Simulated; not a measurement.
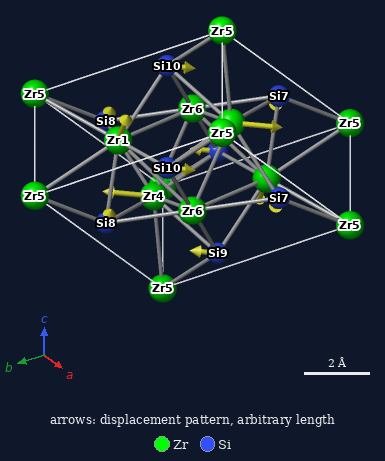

Phonons of crystalline Zr$_{3}$Si$_{2}$, at the zone centre. The optical levels lie at 128, 141, 162, 165 (×2), 166, 167, 175 (×2), 185 (×2), 201, 204 (×2), 208, 298, 305 (×2), 317, 321 (×2), 325 (×3), 326, 401, 415 cm⁻¹. One mode is drawn. Displacements are drawn as yellow arrows; their common scale and sign are arbitrary. A ball-and-stick model of the cell of the calculation, seen from a free direction.

All numbers below come from an electronic-structure code, DFT LDA, scalar-relativistic, plane waves, PAW. (plane-wave cutoff 420 eV; k-point mesh 6 × 6 × 10; occupations fermi dirac; smearing width 0.15 eV; no spin polarisation)

The frequencies depend somewhat on the k-mesh and the smearing.

To which level does it belong?

Answer. The level at 166 cm⁻¹. This is the A₁g mode, optical level 5 of 19, counted from below (close levels taken together), Raman-active by symmetry. The Zr (2a) atoms stay at rest; atoms of one kind move against one another, with no net shift of any sublattice; it stretches short Si–Si bonds (2.43 Å); the kinetic energy is shared as Zr 93 %, Si 7 %.

Run time: the LDA phonon run behind this took 3.4 min of wall time on 4 threads of virtual AMD Turin (Zen 5), with a peak memory of 4.2 GiB. Launch command: `dft run input.yaml --threads 4 --pin off --max-ram 12288MiB --backend cpu --events-out ev --progress --plain --runs-dir out`. The host was shared, and the program was a development build.
